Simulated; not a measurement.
Start from this file.

```cif
data_structure
_symmetry_space_group_name_H-M 'P 1'
_symmetry_Int_Tables_number 1
_cell_length_a 3.1488
_cell_length_b 3.1488
_cell_length_c 8.1660
_cell_angle_alpha 90.000
_cell_angle_beta 90.000
_cell_angle_gamma 120.000
_cell_volume 70.12
loop_
_atom_site_label
_atom_site_type_symbol
_atom_site_fract_x
_atom_site_fract_y
_atom_site_fract_z
_atom_site_occupancy
Ta1 Ta 0.66667 0.33333 0.83333 1
N1 N 0.00000 0.00000 0.00000 1
Ta2 Ta 0.33333 0.66667 0.16667 1
N2 N 0.66667 0.33333 0.33333 1
Ta3 Ta 0.00000 0.00000 0.50000 1
N3 N 0.33333 0.66667 0.66667 1
```

Question: Say what kind of structure these coordinates give.

Answer: It has the composition TaN. Its lattice is rhombohedral (trigonal R), its space group R-3m (No. 166). The cell has 6 atoms, namely 3 Ta, 3 N. The polyhedra are TaN6 octahedra; they share corners and edges. Ta is linked to six N in an octahedral arrangement at 2.27 Å. The neighbours of N are six Ta in an octahedral arrangement at 2.27 Å. Some metal-metal contacts may not be counted. The bonds build a three-dimensional framework.

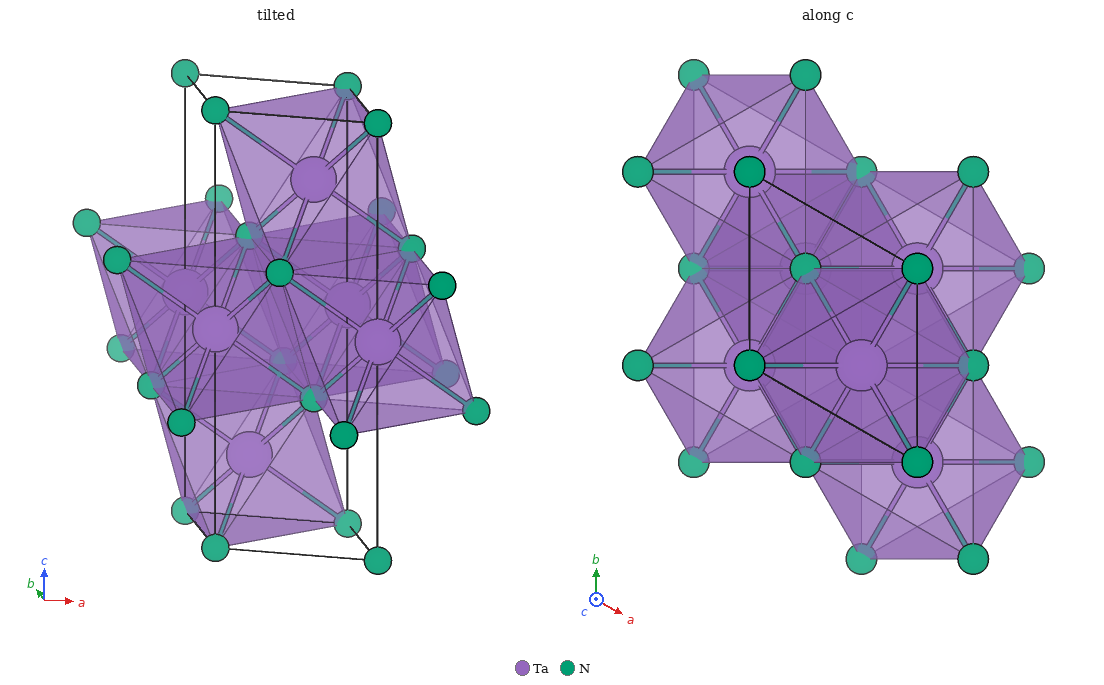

We look at a polyhedral model of the crystal slightly off an axis and along the c axis. The lines enclose the conventional unit cell; boundary atoms appear with their images. A few atoms beyond the faces are included. Colours: tantalum purple, nitrogen teal.

Its origin is a structure as deposited in the Crystallography Open Database. The cell was then strained or its atoms displaced on purpose. A calculation with the program used it as input.

At this level of theory the cell isn't at rest (stretched, at -31 GPa), so its distances can differ from those at equilibrium, the more so the softer the solid.

The PBEsol single point behind this (2 atoms in its input) took 7.6 s of wall time on one thread (processor not recorded). The program was a development build.
